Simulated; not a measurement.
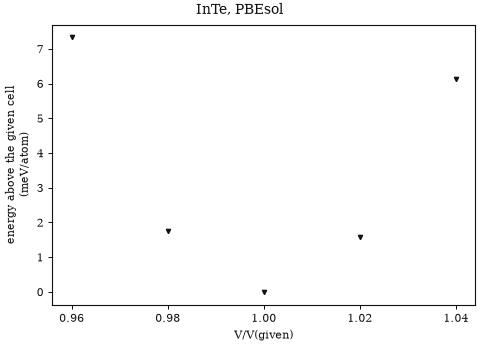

Energy above the given cell against V/V(given) for InTe, space group Pm-3m (No. 221).

V(given) is 27.26 Å³/atom.

The energy above the given cell is 7.33 meV/atom at V/V(given) 0.96 and 6.12 meV/atom at 1.04; the lowest computed point is at V/V(given) 1.00 (0.00 meV/atom). The bulk modulus is 49.1 GPa. The bulk modulus pressure slope is 5.54. The gap on the k mesh is 0 eV.

Computed with an electronic-structure code: plane-wave density functional theory, PAW datasets, Gaussian smearing 0.05 eV: equation of state, the given zero-pressure cell scaled in volume with shape and atoms relaxed (as far as symmetry leaves them free). Level: PBEsol, no spin polarisation. The state reached is without moments.

exact exchange fraction 0; fraction rule fixed; exchange screening 0 1/Å; wave cutoff 420 eV; k mesh 6×6×6.

The given structure:
```
In Te
1.0
     3.79190    0.00000    0.00000
     0.00000    3.79190    0.00000
     0.00000    0.00000    3.79190
In Te
1 1
Cartesian
  0.0000 0.0000 0.0000
  1.8960 1.8960 1.8960
```

Note: no spin-orbit coupling, which matters for these elements.

Input of one of the runs behind the figure:
```
crystal:
  lattice:
    - [3.7919003382, 0.0, 0.0]
    - [0.0, 3.7919003382, 0.0]
    - [0.0, 0.0, 3.7919003382]
  atoms:
    - { symbol: In, position: [0.0, 0.0, 0.0] }
    - { symbol: Te, position: [0.5, 0.5, 0.5] }
basis:
  ecutwfc: 420
  ecutrho_ratio: 4
kpoints:
  mp_grid: { grid: [6, 6, 6] }
hamiltonian:
  xc: pbesol
scf:
  occupations: { method: gaussian, width: 0.05 }
output:
  forces: true
  stress: true
  eigenvalues: true
```

Command:
```bash
dft run input.yaml --threads 4 --pin off --max-ram 8192MiB --backend cpu --events-out ev --progress --plain --runs-dir out
```

Time and hardware: 5 of the runs behind this (PBEsol single point; inputs of 2 atoms) needed 0.51 to 0.52 s of wall time each (median 0.52 s), on 4 threads of Arm Neoverse V2. The hosts were shared, and the program was a development build.
